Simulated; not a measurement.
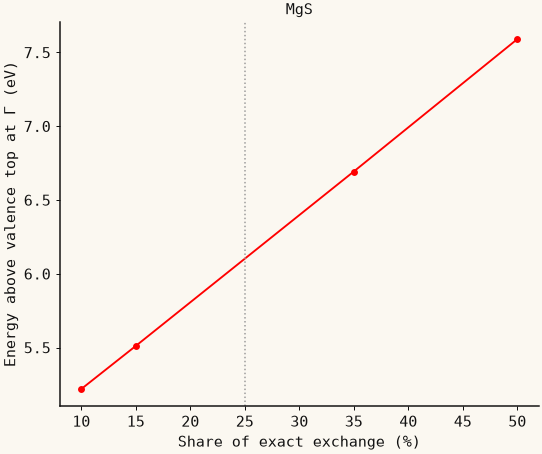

Lowest conduction level at Γ, counted from the valence-band top at Γ. One run is left out (dotted line).

System: rocksalt MgS, space group Fm-3m, 2 atoms in the primitive cell; cubic a = 5.203 Å. The share of exact exchange is varied in an unscreened hybrid of r2SCAN base. Level of theory: built-in PAW, no spin polarisation, no spin-orbit coupling, 5×5×5 k mesh, 500 eV cutoff.

| exact exchange | Γ (eV) |
| --- | --- |
| 10 % | 5.22 |
| 15 % | 5.51 |
| 35 % | 6.69 |
| 50 % | 7.59 |

What does the missing run, at 25 %, give?

A fit through the other points gives 6.11 eV at Γ (a straight line). The run itself gives 6.10 eV, within 0.01 eV of the estimate.

How fast does it move with the share?

A straight line has a slope of +0.59 at Γ (eV for each 10 % of exact exchange).

The smallest gap over all k points computed is 4.48, 4.79, 5.40, 6.02 and 6.95 eV in turn; it lies up to 0.74 eV under the lowest value plotted. The k mesh is thin for exact exchange. The PAW data sets were made with another functional. Shares of exact exchange of 40 % or more usually overstate gaps. A mesh with an odd division misses points of the zone boundary, where a smaller gap can lie.

Run times: 5 timed runs behind this (inputs of 2 atoms) took 7.1 to 9.5 s of wall time each (median 8 s), on 2 threads of Intel Xeon Platinum 8488C (Sapphire Rapids). Launch command: `dft run input.yaml --threads 2 --pin off --max-ram 5632MiB --backend cpu --events-out ev --progress --plain --runs-dir out`. The hosts were shared, and the program was a development build.
